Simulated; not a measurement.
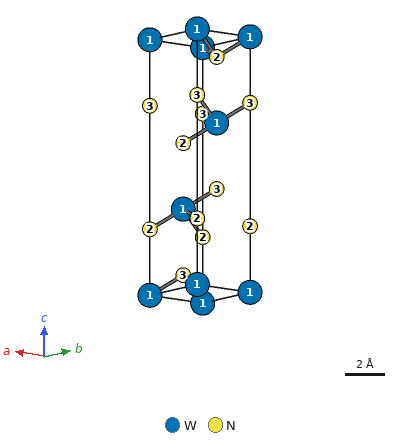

**Figure 1.** The input geometry (ball-and-stick view of the cell 3 times as large as that of the calculation, set on its symmetry axes, seen at an oblique angle; atoms are numbered from 1 in the order of the input).

## Geometry relaxation, with input and output: WN$_{2}$

The run: geometry relaxation of WN$_{2}$ (R-3m, 3 atoms in the cell). Method and program: DFT PBEsol+D3(BJ), scalar-relativistic, plane waves, PAW, no spin polarisation.

The structure derives from an entry of the Crystallography Open Database. Figures and captions count atoms from 1; the log counts them from 0 in places.

### Log
```
basis.fft_grid_basis auto: the FFT boxes are laid along the combinations [[1, -1, 0], [0, 1, 0], [0, -1, 1]] of the cell's own vectors, 2.981, 4.929 and 2.981 Å long. The dense box has 20×36×20 points. Along the cell's own vectors, as sized, it would have 36×36×36, 3.24 times as many. Of the 12 symmetry operations that the crystal satisfies within crystal.symmetry.tolerance (time reversal apart; of a slab, those that keep its plane) the dense box along the cell's own vectors carries 12, and the one as laid loses 8 of those. basis.fft_grid_basis: typed keeps the cell's own vectors: state it where this run's energies or levels are differenced outside the engine with another run's, or held beside a run that keeps those vectors. Those combinations have planes normal to reciprocal vector 3, as the cell's own vectors have. Each planar average written beside output.write_density, output.write_potential has a row for each plane of the box: 20. The volumetric files lie along those combinations, not along the cell's own vectors: a cube or XSF file states them, and fields.json those of NumPy files.
Engine: dft, aarch64-unknown-linux-gnu
Pseudopotentials: kind: paw
Pseudopotential: W, paw, valence charge 14, recommended cutoff 420 eV (normal), W.paw
Pseudopotential: N, paw, valence charge 5, recommended cutoff 420 eV (normal), N.paw
Functional definition: PBEsol
  exchange = pbesol_x
  correlation = pbesol_c
Crystal: 3 atoms, lattice volume = 35.546 Å³
Basis set: ecut = 420 eV, 675 PW (Γ), FFT grids on a1−a2, a2, −a2+a3, exchange–correlation on 40×72×40 points (8 copies of the dense FFT grid, shifted against one another)
Bands: 16, of which v1, the nominal top of the filled ones, is band 12 counted from 1 (11 counted from 0)
Symmetry: 12 space group operations
Space group: R-3m (ITA 166), of the structure as read, at distance tolerance 3.3e-5 Å
k-points: 189 of 1728
Non-local potential: W, projectors of the file, l = 0: 3, l = 1: 2, l = 2: 2, l = 3: 1
Non-local potential: N, projectors of the file, l = 0: 2, l = 1: 2, l = 2: 1
PAW form: soft (Blöchl's): semilocal exchange-correlation on the pseudo side does not see the compensation charge
PAW frozen core: W, regenerated for the run's functional, and the local potential with it (the file was generated under x = pbe(κ = 0.804, μ = 0.2195149727645171), c = pbe(β = 0.06672455060314922))
PAW frozen core: N, regenerated for the run's functional, and the local potential with it (the file was generated under x = pbe(κ = 0.804, μ = 0.2195149727645171), c = pbe(β = 0.06672455060314922))
PAW one-centre angular grid: W, 590 points (default); XC on 64 Gauss nodes
PAW one-centre angular grid: N, 110 points (default); XC on 64 Gauss nodes
Initial density: superposition of atomic densities (neutral atoms: chi_scale 0, normalization atom), corrected by the library's trained network
Initial wavefunctions: pseudopotential atomic-orbital guess
Functional: x = pbesol(κ = 0.804, μ = 0.12345679012345678), c = pbesol(β = 0.046)
SCF iter   1: F=—  HF=-11014.112036 eV  |F-HF|=—  |Δ(HF+E_count)|=         —  Δρ=1.73e-2  dr2=7.95e-2  ethr=1.77e-3  ⟨swp⟩=6.1  Hψ=17228  notcnv=0
preconditioner: auto → LDOS  [insulator: Δε(μ)=0.011 eV  Ē_g=9.901 eV  σ=0.010 eV  W_gap=0.55  n_scr=8 (ndim 8)  ℏωp=24.9 eV  f_vac=0.047  D(μ)=0.52/eV (n_scr^D=2)  ε∞_Penn≈7.3  β→1.0]
SCF iter   2: F=—  HF=-11014.127467 eV  |F-HF|=—  |Δ(HF+E_count)|=   1.54e-2  Δρ=2.16e-2  dr2=1.64e-1  ethr=3.31e-4  ⟨swp⟩=3.0  Hψ=7260  notcnv=0
preconditioner: auto → none  [insulator: Δε(μ)=0.295 eV  Ē_g=10.019 eV  σ=0.010 eV  W_gap=1.00  n_scr=8 (ndim 8)  ℏωp=24.9 eV  f_vac=0.037  D(μ)=0.00/eV (n_scr^D=0)  ε∞_Penn≈7.2  β→0.5]
SCF iter   3: F=—  HF=-11014.091889 eV  |F-HF|=—  |Δ(HF+E_count)|=   3.56e-2  Δρ=2.28e-3  dr2=1.92e-3  ethr=3.31e-4  ⟨swp⟩=2.0  Hψ=5279  notcnv=0
SCF iter   4: F=—  HF=-11014.091553 eV  |F-HF|=—  |Δ(HF+E_count)|=   3.36e-4  Δρ=1.29e-3  dr2=2.10e-4  ethr=8.00e-6  ⟨swp⟩=2.0  Hψ=4901  notcnv=0
SCF iter   5: F=—  HF=-11014.091576 eV  |F-HF|=—  |Δ(HF+E_count)|=   2.31e-5  Δρ=3.12e-4  dr2=1.02e-5  ethr=8.75e-7  ⟨swp⟩=2.2  Hψ=4428  notcnv=0
SCF iter   6: F=—  HF=-11014.091576 eV  |F-HF|=—  |Δ(HF+E_count)|=   6.30e-7  Δρ=5.54e-5  dr2=3.44e-7  ethr=4.25e-8  ⟨swp⟩=2.4  Hψ=4245  notcnv=0
SCF iter   7: F=-11014.091576 eV  HF=-11014.091576 eV  |F-HF|=5.74e-9  |Δ(HF+E_count)|=   3.96e-7  Δρ=4.77e-6  dr2=3.14e-9  ethr=4.17e-10  ⟨swp⟩=11.2  Hψ=23879  notcnv=0
SCF 1 converged in 7 iterations: F = -11014.091576 eV  dr2 = 3.14e-9
  greatest PAW one-centre occupation: 1.000 electrons in one spin orbital (limit 2), on the W atom at site 0 (counted from 0), in its partial waves of l = 0
relax step   1: F+E_penalty+E_count = -11014.09157593 eV  Δ(F+E_penalty+E_count) = +0.000e0 eV  max|allowed force component| = 2.126e-2 eV/Å  Δτ_max = 0.0000 Å  P = -0.066 GPa  Ω = 35.546 Å³  (7 SCF iters, dr2 threshold 1.00e-7 eV, accepted)
Crystal: 3 atoms, lattice volume = 35.494 Å³
Initial density: handed on by an earlier stage of this run
Initial wavefunctions: those handed on with the density
iter 1 solved again at ethr=8.95e-7 eV; its pass at ethr=3.10e-3 eV (dr2=2.15e-4 eV) is discarded
SCF iter   1: F=—  HF=-11014.091875 eV  |F-HF|=—  |Δ(HF+E_count)|=         —  Δρ=6.36e-4  dr2=1.70e-4  ethr=8.95e-7  ⟨swp⟩=2.4  Hψ=22591  notcnv=0
preconditioner: auto → none  [insulator: Δε(μ)=0.049 eV  Ē_g=9.926 eV  σ=0.010 eV  W_gap=1.00  n_scr=8 (ndim 8)  ℏωp=24.9 eV  f_vac=0.038  D(μ)=0.00/eV (n_scr^D=0)  ε∞_Penn≈7.3]
SCF iter   2: F=—  HF=-11014.091905 eV  |F-HF|=—  |Δ(HF+E_count)|=   2.92e-5  Δρ=8.39e-4  dr2=3.42e-4  ethr=7.10e-7  ⟨swp⟩=2.0  Hψ=5284  notcnv=0
SCF iter   3: F=—  HF=-11014.091843 eV  |F-HF|=—  |Δ(HF+E_count)|=   6.13e-5  Δρ=1.14e-4  dr2=2.50e-6  ethr=7.10e-7  ⟨swp⟩=2.0  Hψ=4309  notcnv=0
SCF iter   4: F=-11014.091844 eV  HF=-11014.091844 eV  |F-HF|=2.93e-8  |Δ(HF+E_count)|=   6.25e-7  Δρ=2.43e-5  dr2=1.20e-7  ethr=1.25e-9  ⟨swp⟩=9.0  Hψ=23493  notcnv=0
the search or the solves at the SCF's close seem to have found levels that the self-consistency loop had missed (the run counts 1). By its estimate they hold under 1e-12 electrons; where the run keeps them, the occupations were computed again with them
SCF 2 converged in 4 iterations: F = -11014.091844 eV  dr2 = 1.20e-7
relax step   2: F+E_penalty+E_count = -11014.09184395 eV  Δ(F+E_penalty+E_count) = -2.680e-4 eV  max|allowed force component| = 2.888e-3 eV/Å  Δτ_max = 0.0007 Å  P = -0.097 GPa  Ω = 35.494 Å³  energy of the carried Pulay correction = +1.805e-4 eV  (4 SCF iters, dr2 threshold 3.00e-7 eV, accepted)
Crystal: 3 atoms, lattice volume = 35.465 Å³
iter 1 solved again at ethr=1.52e-8 eV; its pass at ethr=3.10e-3 eV (dr2=3.65e-6 eV) is discarded
SCF iter   1: F=—  HF=-11014.091956 eV  |F-HF|=—  |Δ(HF+E_count)|=         —  Δρ=9.55e-5  dr2=2.61e-6  ethr=1.52e-8  ⟨swp⟩=2.3  Hψ=21464  notcnv=0
preconditioner: auto → none  [insulator: Δε(μ)=0.043 eV  Ē_g=9.928 eV  σ=0.010 eV  W_gap=1.00  n_scr=8 (ndim 8)  ℏωp=24.9 eV  f_vac=0.038  D(μ)=0.01/eV (n_scr^D=0)  ε∞_Penn≈7.3]
SCF iter   2: F=—  HF=-11014.091952 eV  |F-HF|=—  |Δ(HF+E_count)|=   4.37e-6  Δρ=7.30e-5  dr2=2.19e-6  ethr=1.09e-8  ⟨swp⟩=2.0  Hψ=4531  notcnv=0
SCF iter   3: F=—  HF=-11014.091952 eV  |F-HF|=—  |Δ(HF+E_count)|=   2.95e-7  Δρ=3.70e-5  dr2=4.65e-7  ethr=9.13e-9  ⟨swp⟩=2.1  Hψ=4278  notcnv=0
SCF iter   4: F=-11014.091952 eV  HF=-11014.091952 eV  |F-HF|=1.28e-8  |Δ(HF+E_count)|=   2.96e-8  Δρ=1.47e-5  dr2=5.08e-8  ethr=2.52e-10  ⟨swp⟩=8.4  Hψ=20664  notcnv=0
SCF 3 converged in 4 iterations: F = -11014.091952 eV  dr2 = 5.08e-8
relax step   3: F+E_penalty+E_count = -11014.09195162 eV  Δ(F+E_penalty+E_count) = -1.077e-4 eV  max|allowed force component| = 7.216e-4 eV/Å  Δτ_max = 0.0007 Å  P = +0.040 GPa  Ω = 35.465 Å³  energy of the carried Pulay correction = +2.777e-4 eV  (4 SCF iters, dr2 threshold 6.04e-8 eV, accepted)
Initial wavefunctions: pseudopotential atomic-orbital guess (no wavefunctions were taken with the density)
iter 1 solved again at ethr=9.34e-8 eV; its pass at ethr=3.10e-3 eV (dr2=2.24e-5 eV) is discarded
SCF iter   1: F=—  HF=-11014.091683 eV  |F-HF|=—  |Δ(HF+E_count)|=         —  Δρ=2.60e-5  dr2=5.24e-8  ethr=9.34e-8  ⟨swp⟩=3.7  Hψ=26363  notcnv=0
preconditioner: auto → none  [insulator: Δε(μ)=0.042 eV  Ē_g=9.927 eV  σ=0.010 eV  W_gap=1.00  n_scr=8 (ndim 8)  ℏωp=24.9 eV  f_vac=0.038  D(μ)=0.01/eV (n_scr^D=0)  ε∞_Penn≈7.3]
SCF iter   2: F=—  HF=-11014.091679 eV  |F-HF|=—  |Δ(HF+E_count)|=   3.58e-6  Δρ=1.38e-5  dr2=2.36e-8  ethr=2.18e-10  ⟨swp⟩=3.1  Hψ=5987  notcnv=0
SCF iter   3: F=—  HF=-11014.091679 eV  |F-HF|=—  |Δ(HF+E_count)|=   1.82e-8  Δρ=1.06e-5  dr2=4.55e-8  ethr=9.84e-11  ⟨swp⟩=2.0  Hψ=4515  notcnv=0
SCF iter   4: F=—  HF=-11014.091679 eV  |F-HF|=—  |Δ(HF+E_count)|=   3.74e-9  Δρ=4.78e-7  dr2=3.19e-11  ethr=9.84e-11  ⟨swp⟩=2.1  Hψ=4241  notcnv=0
SCF iter   5: F=-11014.091679 eV  HF=-11014.091679 eV  |F-HF|=5.46e-12  |Δ(HF+E_count)|=  8.00e-11  Δρ=1.63e-7  dr2=5.70e-12  ethr=1.00e-12  ⟨swp⟩=7.3  Hψ=15517  notcnv=0
SCF 4 converged in 5 iterations: F = -11014.091679 eV  dr2 = 5.70e-12
relax step   4: F+E_penalty+E_count = -11014.09167940 eV  Δ(F+E_penalty+E_count) = +2.722e-4 eV  max|allowed force component| = 8.693e-4 eV/Å  Δτ_max = 0.0000 Å  P = +0.029 GPa  Ω = 35.465 Å³  stress off target by 4.62e-2 GPa  SCF on the basis re-selected at this cell (its energy is not comparable with the rows above)  (5 SCF iters)
```

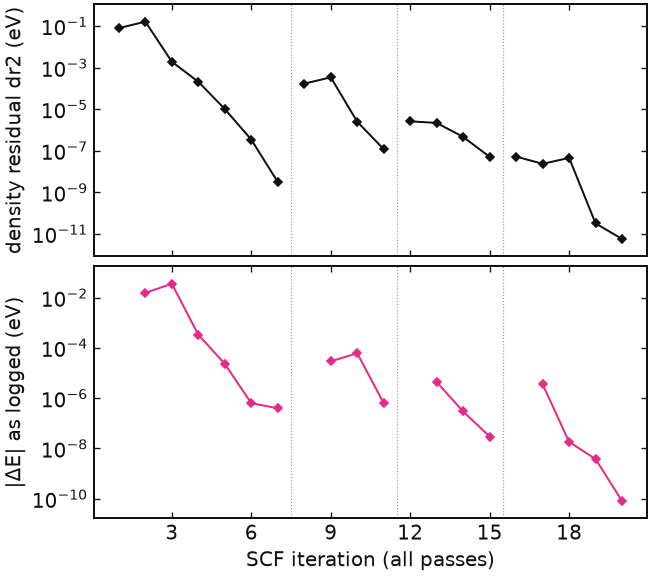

**Figure 2.** Convergence of the self-consistent field: density residual dr2 and size of the energy change against the SCF iteration. The dotted lines part the SCF passes of the relaxation: geometry steps, rejected trials and re-solves on a re-selected basis. The passes take 7, 4, 4 and 5 iterations.

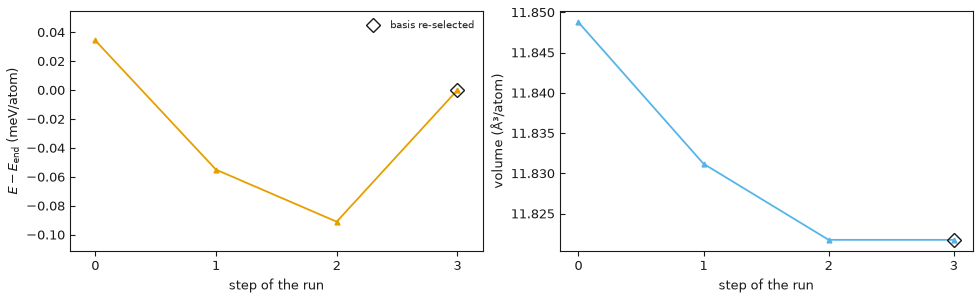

**Figure 3.** Progress of the relaxation, step by step (the first geometry is step 0 here and step 1 in the log). The atoms keep their places relative to the cell (all moves are under 0.005 Å). Over 2 geometry steps the energy falls by 0.1 meV per atom. The largest force component goes from 0.021 to 0.00087 eV/Å. The pressure goes from −0.07 to 0.03 GPa. A last SCF at the same geometry on a re-selected plane-wave basis shifts the energy by +0.1 meV per atom.

```
basis re-selected at this cell: Δ(F+E_penalty+E_count) = +2.722e-4 eV, ΔP = -0.011 GPa vs the last step (what re-selecting the basis moved, of the pressure what is left beyond the Pulay correction that the steps carried, after the strain that the cell walked since its last selection, with what the two solves' SCF thresholds leave and, on support functions, any second-order correction that the steps lacked; it is no measure of the basis error at this ecutwfc). This SCF's stress stands 4.62e-2 GPa from its target on what of the cell is left free (relax.cell.stress_tol is 5.00e-2 GPa) and its largest allowed force component is 8.69e-4 eV/Å (relax.f_tol is 5.00e-3 eV/Å): within both
SCF converged after 5 iterations
Free energy (F): -11014.091679 eV
Harris-Foulkes:  -11014.091679 eV  (|F-HF|=5.46e-12)
Internal energy: -11014.091679 eV  (E = F + TS)
E sigma→0 (E₀):  -11014.091679 eV
Entropy (-TS):   -0.000000 eV (-0.000 meV/atom)
Fermi energy:    12.161630 eV
--- Per-component energies (eV) ---
  E_band       = -198.849135
  E_kinetic    = 708.324466
  E_local      = -1645.981655  (includes V_loc(G=0)·N_el)
  E_nonlocal   = 92.805820
  E_hartree    = 599.202617
  E_xc         = -382.959444
  E_vxc        = -388.757956  (∫ρ·V_xc dr)
  E_paw        = -8679.526088  (= ΣΔE_a)
  E_vpaw       = -163.645077  (= ΣTr[D̂ρ^β])
  E_aug_tail   = 0.000102  (compensation charges beyond the density's cutoff)
  E_ewald      = -1705.505782
  E_disp       = -0.729704  (pairwise vdW)
  E_core_change = 0.277990  (= ΣΔE_core)
  E_smearing   = -0.000000  (= −TS)
  E_closure    = 0.000000  (closes the sum)
  Σ components = -11014.091679   (vs F -11014.091679, Δ=0.00e0)
--- Forces (eV/Å), atoms counted from 1 ---
  atom   1  W      0.00000000     0.00000000     0.00000000
  atom   2  N     -0.00000000     0.00000000    -0.00086935
  atom   3  N      0.00000000    -0.00000000     0.00086935
  max |Σ_I F_I| component: 1.85e-17 eV/Å
--- Stress (GPa, compression-positive) ---
        0.046245       0.000000      -0.000000
        0.000000       0.046245      -0.000000
       -0.000000       0.000000      -0.005673
  P = ⅓ Tr σ = 0.0289 GPa (0.289 kbar)
--- Band table (eV; the first three rows and the last of 189) ---
  k-point 0: bands = ["-63.0559", "-27.2732", "-27.0642", "-27.0642", "-4.5896", "-0.5630", "5.3285", "5.9499", "5.9499", "11.8180", "11.8180", "11.8525", "12.1816", "12.1816", "15.5387", "19.8190"]
  k-point 1: bands = ["-63.0528", "-27.2646", "-27.1155", "-27.0753", "-4.4142", "-0.7324", "5.4785", "6.0421", "6.0808", "10.7600", "11.0541", "11.8993", "12.9188", "13.0063", "15.5593", "19.5773"]
  k-point 2: bands = ["-63.0446", "-27.2553", "-27.2393", "-27.1054", "-3.9318", "-1.1382", "5.7742", "6.4031", "6.4256", "9.4078", "10.3302", "11.9534", "13.4233", "13.8924", "15.6157", "18.9164"]
  k-point 188: bands = ["-63.0559", "-27.2754", "-27.0643", "-27.0643", "-4.3572", "-1.1284", "5.9848", "5.9848", "6.8793", "9.7016", "11.6916", "11.6916", "12.2154", "12.2154", "15.5430", "20.2019"]
--- Relaxed structure (3 steps of the walk, 3 accepted, 1 SCFs on fresh bases) ---
  F+E_penalty+E_count = -11014.09167940 eV   max|allowed force component| = 8.693e-4 eV/Å   (the final SCF, on the basis selected at the relaxed cell)
  cell:  # Å, volume = 35.4652 Å³
    - [1.4911111386085405, 0.8608934172672904, 4.604604113805566]
    - [-1.4911111386085405, 0.8608934172672904, 4.604604113805566]
    - [7.618101806398521e-33, -1.7217868345345801, 4.604604113805566]
  atoms:
    - { symbol: W, position: [3.8277892760512254e-35, 2.3920640531825188e-35, -6.91478036949129e-35] }
    - { symbol: N, position: [0.258243801037442, 0.258243801037442, 0.258243801037442] }
    - { symbol: N, position: [0.7417561989625581, 0.7417561989625581, 0.741756198962558] }
```

### Trajectory as extended XYZ (Å, eV, eV/Å), 4 frames, from step=1 to step=4
```
3
Lattice="1.4905 0.8605 4.6190 -1.4905 0.8605 4.6190 0.0000 -1.7211 4.6190" Properties=species:S:1:pos:R:3:forces:R:3 step=1 energy=-11014.09158 pressure_GPa=-0.07
W     0.0000    0.0000    0.0000    0.0000   0.0000   0.0000
N     0.0000    0.0000    3.5799    0.0000   0.0000   0.0213
N     0.0000    0.0000   10.2772    0.0000   0.0000  -0.0213
3
Lattice="1.4916 0.8612 4.6051 -1.4916 0.8612 4.6051 0.0000 -1.7224 4.6051" Properties=species:S:1:pos:R:3:forces:R:3 step=2 energy=-11014.09184 pressure_GPa=-0.10
W     0.0000    0.0000    0.0000    0.0000   0.0000   0.0000
N     0.0000    0.0000    3.5684    0.0000   0.0000  -0.0029
N     0.0000    0.0000   10.2469    0.0000   0.0000   0.0029
3
Lattice="1.4911 0.8609 4.6046 -1.4911 0.8609 4.6046 0.0000 -1.7218 4.6046" Properties=species:S:1:pos:R:3:forces:R:3 step=3 energy=-11014.09195 pressure_GPa=0.04
W     0.0000    0.0000    0.0000    0.0000   0.0000   0.0000
N     0.0000    0.0000    3.5673    0.0000   0.0000  -0.0007
N     0.0000    0.0000   10.2465    0.0000   0.0000   0.0007
3
Lattice="1.4911 0.8609 4.6046 -1.4911 0.8609 4.6046 0.0000 -1.7218 4.6046" Properties=species:S:1:pos:R:3:forces:R:3 step=4 energy=-11014.09168 pressure_GPa=0.03
W     0.0000    0.0000    0.0000    0.0000   0.0000   0.0000
N     0.0000    0.0000    3.5673    0.0000   0.0000  -0.0009
N     0.0000    0.0000   10.2465    0.0000   0.0000   0.0009
```

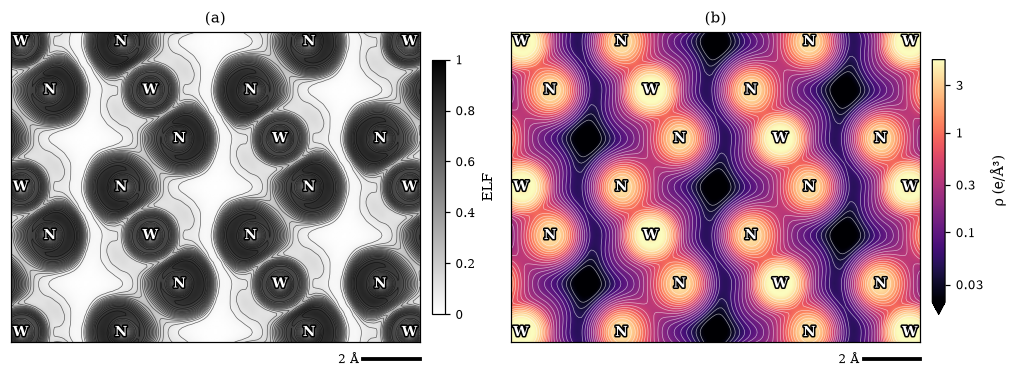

**Figure 4.** (a) ELF; (b) valence pseudo-density on the (110) plane of the conventional cell. W–N (2.01 Å): ρ at the midpoint is about 0.96 e/Å³; the ELF peaks at about 0.80 in the valence shell of N, 0.6 Å from its nucleus, and drops to about 0.30 between the two atoms. Away from the nuclei the density in this plane falls to 0.01 e/Å³ at its lowest. The strong features right at W lie inside the PAW spheres (semicore, d or f shells) and say nothing about bonding. The fields are those of the smooth PAW valence density.

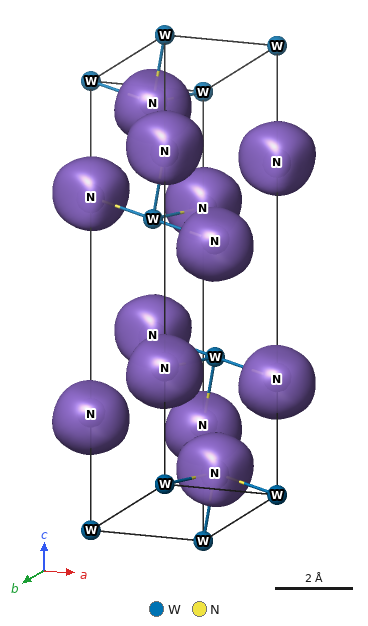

**Figure 5.** Isosurface of the electron localisation function at 0.6 (purple), seen at an oblique angle. Core shells and regions of very low density are left out. Sticks mark near contacts. The outline is the cell set on symmetry axes. Profiles from the grid: W–N (2.01 Å): the ELF peaks at about 0.80 in the valence shell of N, 0.6 Å from its nucleus, and drops to about 0.30 between the two atoms.

This output came from the following input.

### Input
```yaml
crystal:
  lattice:
    - [1.4904816927, 0.8605300065, 4.6190219328]
    - [-1.4904816927, 0.8605300065, 4.6190219328]
    - [0.0, -1.721060013, 4.6190219328]
  atoms:
    - { symbol: W, position: [0.0, 0.0, 0.0] }
    - { symbol: "N", position: [0.2583452724, 0.2583452724, 0.2583452724] }
    - { symbol: "N", position: [0.7416547276, 0.7416547276, 0.7416547276] }
basis:
  ecutwfc: 420
kpoints:
  mp_grid: { grid: [12, 12, 12] }
hamiltonian:
  xc: pbesol
  dispersion: d3bj
scf:
  occupations: { method: gaussian, width: 0.01 }
output:
  forces: true
  stress: true
  eigenvalues: true
  write_density: true
  write_potential: true
  elf: true
  volumetric_format: npy
relax:
  adjacent_minimum: "off"
  f_tol: 0.005
  max_steps: 80
  cell: { stress_tol: 0.05 }
```

Launch command:
```bash
dft run input.yaml --threads 1 --pin off --max-ram 2560MiB --backend cpu --events-out ev --progress --plain --runs-dir out
```

### Key numbers

| quantity | value |
| --- | --- |
| outcome | converged |
| space group (tolerance 0.01 Å) | R-3m (166) |
| electrons treated | 24 |
| free energy | −11014.0917 eV |
| Fermi energy | 12.162 eV |
| gap on the k-point mesh | 0.04 eV |
| pressure | 0.03 GPa |
| final volume | 35.47 Å³ |
| largest force (length of the vector) at the end | 0.001 eV/Å |
| final cell | a = 4.916 Å, b = 4.916 Å, c = 4.916 Å, α = 35.31°, β = 35.31°, γ = 35.31° |
| hardware | 1 thread of Arm Neoverse V1, 24 GiB of memory available, shared host |
| wall time | 31 s |
| peak memory | 0.39 GiB |

### Remarks

Spin–orbit coupling is left out, which matters for W.
